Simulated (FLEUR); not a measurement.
# Energy of ZrS2 along an even scaling of the cell

System: ZrS2 (3 atoms in the cell).
Method: Kohn-Sham DFT of a periodic cell, AM05, all-electron, no spin polarisation (FLEUR MaX-R8.1 (later development tree)).

The 5 runs differ only in the geometry, by an even scaling of the cell at fixed fractional positions. The structure derives from a Materials Project entry.

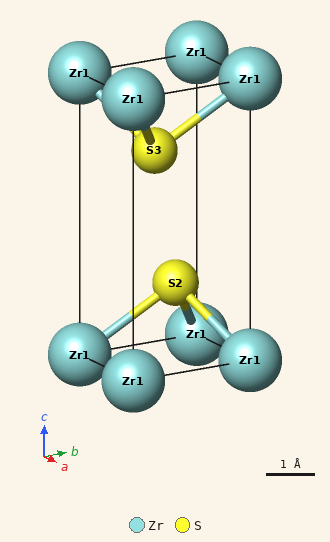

Figure 1. The structure of run 3 (ball-and-stick view of the cell of the calculation, seen slightly off an axis; atoms are numbered from 1 in the order of the input).

### Input of run 3
```
<?xml version="1.0" encoding="UTF-8" standalone="no"?>
<fleurInput fleurInputVersion="0.39">
   <comment>
      ZrS2                                                                                                
   </comment>
   <calculationSetup>
      <cutoffs Kmax="5.24" Gmax="16.2" GmaxXC="16.2" numbands="0"/>
      <scfLoop itmax="60" minDistance="0.00001" maxIterBroyd="15" imix="Anderson" alpha="0.05" precondParam="0.0" spinf="2.0" sdNocoIR="T"/>
      <coreElectrons ctail="T" frcor="F" kcrel="0" coretail_lmax="0"/>
      <xcFunctional name="LibXC" relativisticCorrections="F">
         <LibXCName exchange="gga_x_am05" correlation="gga_c_am05"/>
      </xcFunctional>
      <magnetism jspins="1"/>
      <soc l_soc="F" theta="0.0" phi="0.0" spav="F"/>
      <expertModes spex="0" secvar="F"/>
      <geometryOptimization l_f="F" forcealpha="1.0" forcemix="BFGS" epsdisp="0.00001" epsforce="0.00001"/>
      <ldaU l_linMix="F" mixParam="0.05" spinf="1.0"/>
   </calculationSetup>
   <cell>
      <bzIntegration valenceElectrons="24.0" mode="hist" fermiSmearingEnergy="0.00183747">
         <kPointListSelection listName="default-1"/>
         <!-- k-points included here -->
         <xi:include xmlns:xi="http://www.w3.org/2001/XInclude" href="kpts.xml"> </xi:include>
      </bzIntegration>
      <!-- symmetry operations included here -->
      <xi:include xmlns:xi="http://www.w3.org/2001/XInclude" href="sym.xml"> </xi:include>
      <bulkLattice scale="1.0000000000">
         <bravaisMatrix>
            <row-1>    6.9757020402496206     0.0000000000000000     0.0000000000000000</row-1>
            <row-2>   -3.4878510201248103     6.0411351760618333     0.0000000000000000</row-2>
            <row-3>    0.0000000000000000     0.0000000000000000    11.4159810465174552</row-3>
         </bravaisMatrix>
      </bulkLattice>
   </cell>
   <atomSpecies>
      <species name="Zirconium (Zr)" element="Zr" atomicNumber="40">
         <mtSphere radius="2.49" gridPoints="849" logIncrement="0.015"/>
         <atomicCutoffs lmax="10" lnonsphr="8"/>
         <electronConfig flipSpins="F">
            <coreConfig>(1s1/2) (2s1/2) (2p1/2) (2p3/2) (3s1/2) (3p1/2) (3p3/2) (3d3/2) (3d5/2)</coreConfig>
            <valenceConfig>(4s1/2) (4p1/2) (4p3/2) (5s1/2) (4d3/2) (4d5/2)</valenceConfig>
            <stateOccupation state="(4d3/2)" spinUp="0.400000" spinDown="0.400000"/>
            <stateOccupation state="(4d5/2)" spinUp="0.600000" spinDown="0.600000"/>
         </electronConfig>
         <energyParameters s="5" p="5" d="4" f="4"/>
         <lo type="SCLO" l="0" n="4" eDeriv="0"/>
         <lo type="SCLO" l="1" n="4" eDeriv="0"/>
         <lo type="SCLO" l="1" n="4" eDeriv="1"/>
         <lo type="SCLO" l="2" n="4" eDeriv="2"/>
         <lo type="SCLO" l="3" n="4" eDeriv="2"/>
      </species>
      <species name="Sulfur (S)" element="S" atomicNumber="16">
         <mtSphere radius="1.87" gridPoints="639" logIncrement="0.018"/>
         <atomicCutoffs lmax="8" lnonsphr="6"/>
         <electronConfig flipSpins="F">
            <coreConfig>(1s1/2) (2s1/2) (2p1/2) (2p3/2)</coreConfig>
            <valenceConfig>(3s1/2) (3p1/2) (3p3/2)</valenceConfig>
            <stateOccupation state="(3p1/2)" spinUp="0.666667" spinDown="0.666667"/>
            <stateOccupation state="(3p3/2)" spinUp="1.333333" spinDown="1.333333"/>
         </electronConfig>
         <energyParameters s="3" p="3" d="3" f="4"/>
         <lo type="SCLO" l="0" n="3" eDeriv="2"/>
         <lo type="SCLO" l="1" n="3" eDeriv="2"/>
         <lo type="SCLO" l="2" n="3" eDeriv="2"/>
         <lo type="SCLO" l="3" n="4" eDeriv="2"/>
      </species>
   </atomSpecies>
   <atomGroups>
      <atomGroup species="Zirconium (Zr)">
         <relPos label="                   1">.0000000000 .0000000000 .0000000000</relPos>
         <force calculate="T" relaxXYZ="TTT"/>
      </atomGroup>
      <atomGroup species="Sulfur (S)">
         <relPos label="                   2">1.000/3.000 -1.000/3.000 .2379099700</relPos>
         <relPos label="                   3">-1.000/3.000 1.000/3.000 -.2379099700</relPos>
         <force calculate="T" relaxXYZ="TTT"/>
      </atomGroup>
   </atomGroups>
   <output dos="F" band="F" slice="F">
      <checks vchk="F" cdinf="F"/>
      <bandDOS minEnergy="-.5*Htr" maxEnergy="0.5*Htr" sigma="0.015" storeEVData="T"/>
      <vacuumDOS vacdos="F" integ="F" star="F" nstars="0" locx1="0.0" locy1="0.0" locx2="0.0" locy2="0.0" nstm="0" tworkf="0.0"/>
      <unfoldingBand unfoldBand="F" supercellX="1" supercellY="1" supercellZ="1"/>
      <plotting iplot="0" polar="F">
         <plot TwoD="T" vec1="  1.0  0.0  0.0" vec2="  0.0  1.0  0.0" vec3="  0.0  0.0  1.0" zero="  0.0  0.0  0.0" file="plot"/>
      </plotting>
      <chargeDensitySlicing numkpt="0" minEigenval="0.0" maxEigenval="0.0" nnne="0" pallst="F"/>
      <specialOutput eonly="F"/>
      <moessbauerParams electricFieldGradient="T" isomerShift="T" coreHyperfine="T" valenceHyperfine="T"/>
      <magneticCircularDichroism mcd="F" energyLo="-10.0" energyUp="0.0"/>
   </output>
  <!-- We include the file relax.xml here to enable relaxations (see documentation) -->
  <xi:include xmlns:xi="http://www.w3.org/2001/XInclude" href="relax.xml"> <xi:fallback/> </xi:include>
</fleurInput>
```

Command:
```bash
inpgen -f crystal.txt -profile fastHighL; fleur_MPI
```

Run 4 has the same physical settings and fractional positions; its lattice vectors (Å) are:
```
   3.739959    0.000000    0.000000
  -1.869979    3.238899    0.000000
   0.000000    0.000000    6.120574
```

### Results, with one run withheld

```csv
run,volume per atom (Å³),"free energy per atom, from the lowest run given (meV)",gap on the mesh (eV)
1,22.337,7.01,0.95
2,22.813,0.00,0.96
3,23.763,2.72,0.98
4,24.714,?,?
5,25.189,43.53,1.01
```

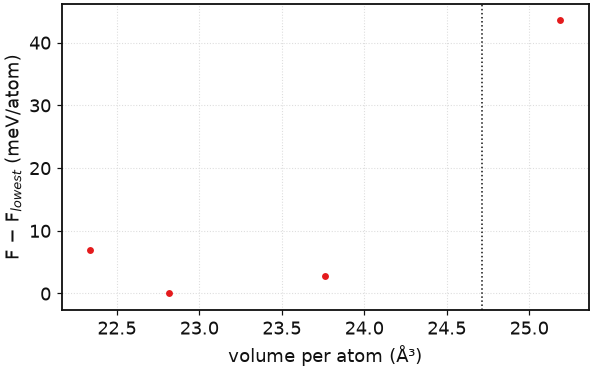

Figure 2. Free energy per atom of the runs given; the dotted line marks run 4.

Estimate the energy of run 4 from the others.

A quadratic polynomial in V^(−2/3) (the Birch–Murnaghan form), fitted to the 4 runs given, misses them by at most 0.20 meV per atom. With x = V^(−2/3) − 0.12194 Å⁻², it reads F = −0.29287 − 2331.6 x + 9.9519e+05 x² (meV per atom). At run 4 it gives 25.77 meV per atom, and the run itself gives 25.46. The fit has its minimum at 23.150 Å³ per atom, where V d²F/dV² gives 92.8 GPa. Cell shape and fractional positions are held, so this is the stiffness under even scaling; the relaxed bulk modulus wasn't computed and can be far lower in a crystal of layers, chains or molecules like this one. The gap on the mesh goes, without turning, from 0.95 eV in run 1 to 1.01 eV in run 5; run 4 has 1.00 eV. These are gaps of this functional on this mesh, which can miss the band edges; they aren't the measured gap.

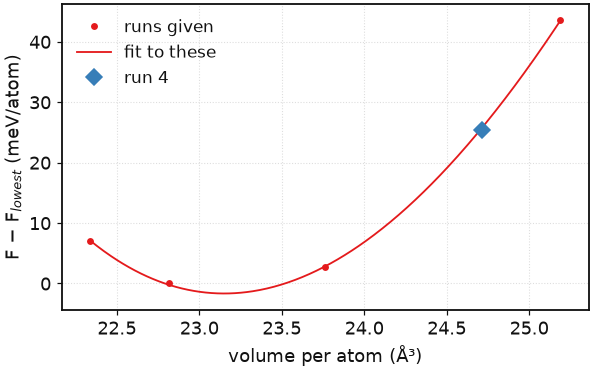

Figure 3. The fit and the withheld run.

### Output (run 4)
```
Welcome to FLEUR        (www.flapw.de)
      MaX-Release 8.1          (www.max-centre.eu)
 func_ids         135         120         135         120
The functional 'Armiento & Mattsson 05' is an exchange functional, it belongs to the 'GGA' family and is defined in the reference(s):
[1] R. Armiento and A. E. Mattsson.,  Phys. Rev. B 72, 085108 (2005)
[2] A. E. Mattsson, R. Armiento, J. Paier, G. Kresse, J. M. Wills, and T. R. Mattsson.,  J. Chem. Phys. 128, 084714 (2008)
The functional 'Armiento & Mattsson 05' is a correlation functional, it belongs to the 'GGA' family and is defined in the reference(s):
[1] R. Armiento and A. E. Mattsson.,  Phys. Rev. B 72, 085108 (2005)
[2] A. E. Mattsson, R. Armiento, J. Paier, G. Kresse, J. M. Wills, and T. R. Mattsson.,  J. Chem. Phys. 128, 084714 (2008)
 Using same functional for VXC and EXC

 ========== k-point set info ==========
 Selected k-point list: default-1
 k-point list type: mesh
 8 x 8 x 5
 Number of k points: 40

 ------------Calculation Setup---------------------------
 Number of MPI-tasks      :            1
 Number of PE/node        :            1
 Number of OMP-threads    :            1
 Most efficient MPI parallelization for:
           1           2           4           5           8          10          20          40
 Additional eigenvalue parallelization possible
 Number of basis functions:         1349
 Approximate size of matrices (H+S) per k-point:         0.027 GB
 --------------------------------------------------------

 Iteration:     1   Distance:       8.44093691 me/bohr^3

 Iteration:     2   Distance:       7.52962188 me/bohr^3

 Iteration:     3   Distance:       3.89181441 me/bohr^3

 Iteration:     4   Distance:       4.23195272 me/bohr^3

 Iteration:     5   Distance:       1.87823280 me/bohr^3

 Iteration:     6   Distance:       0.64457769 me/bohr^3

 Iteration:     7   Distance:       0.66417671 me/bohr^3

 Iteration:     8   Distance:       0.20789756 me/bohr^3

 Iteration:     9   Distance:       0.04771725 me/bohr^3

 Iteration:    10   Distance:       0.03481340 me/bohr^3

 Iteration:    11   Distance:       0.02523476 me/bohr^3

 Iteration:    12   Distance:       0.02683572 me/bohr^3

 Iteration:    13   Distance:       0.01203484 me/bohr^3

 Iteration:    14   Distance:       0.00318372 me/bohr^3

 Iteration:    15   Distance:       0.00053498 me/bohr^3

 Iteration:    16   Distance:       0.00047210 me/bohr^3

 Iteration:    17   Distance:       0.00026429 me/bohr^3

 Iteration:    18   Distance:       0.00010263 me/bohr^3

 Iteration:    19   Distance:       0.00002948 me/bohr^3

 Iteration:    20   Distance:       0.00000637 me/bohr^3

 ********************************************************************
 Run finished successfully
 Stop message:
   all done
 ********************************************************************
```

Time and hardware: 5 timed runs behind this (AM05 equation of state; inputs of 3 atoms) took 5.7 to 11 min of wall time each (median 8.3 min), on one thread of Arm Neoverse V2. The hosts were shared with other jobs.
